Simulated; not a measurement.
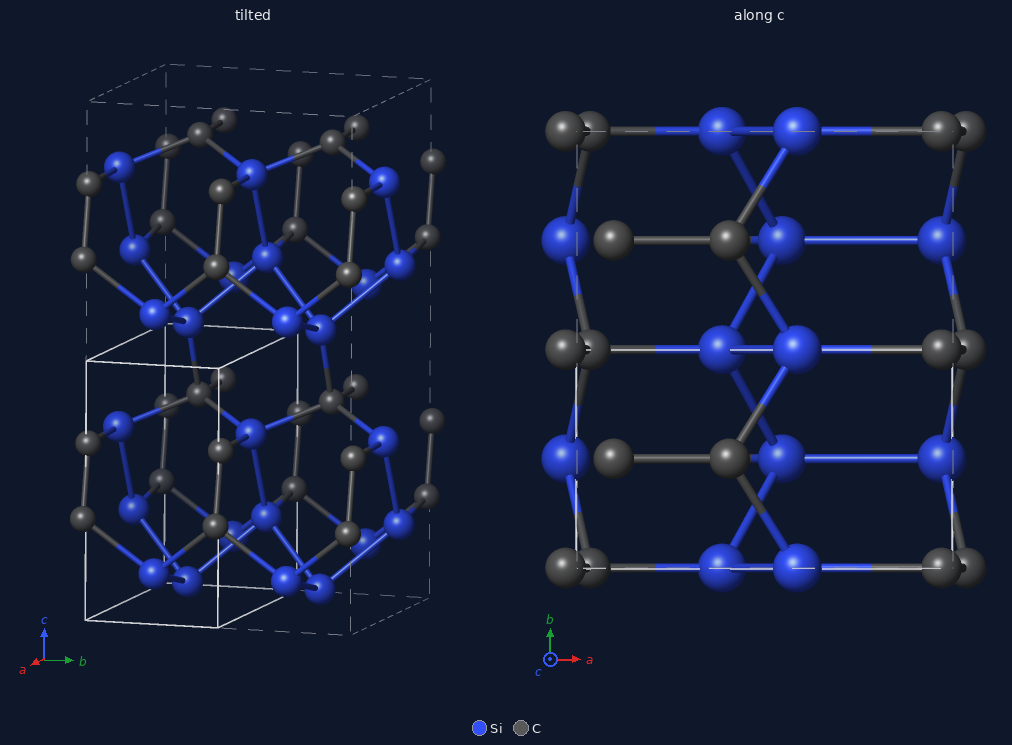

The figure gives a ball-and-stick picture of the atoms, viewed slightly off an axis and along the c axis. The solid frame is a single conventional unit cell within a 1×2×2 block.

What can be read from this drawing?

It has the composition SiC. The symmetry is that of Pm (No. 6), on a primitive monoclinic lattice. Atoms per cell: 8 (4 Si, 4 C).

The structure was taken from a structure listed in the Materials Project, with elements exchanged, so it need not be a known form of the compound. The geometry is the end of a relaxation with DFT r2SCAN, scalar-relativistic, plane waves, PAW.

The r2SCAN cell relaxation behind this (8 atoms in its input) took 13 min of wall time on one thread of Intel Xeon at 2.5 GHz (Skylake/Cascade Lake), with a peak memory of 0.65 GiB. The host was shared, and the program was a development build.
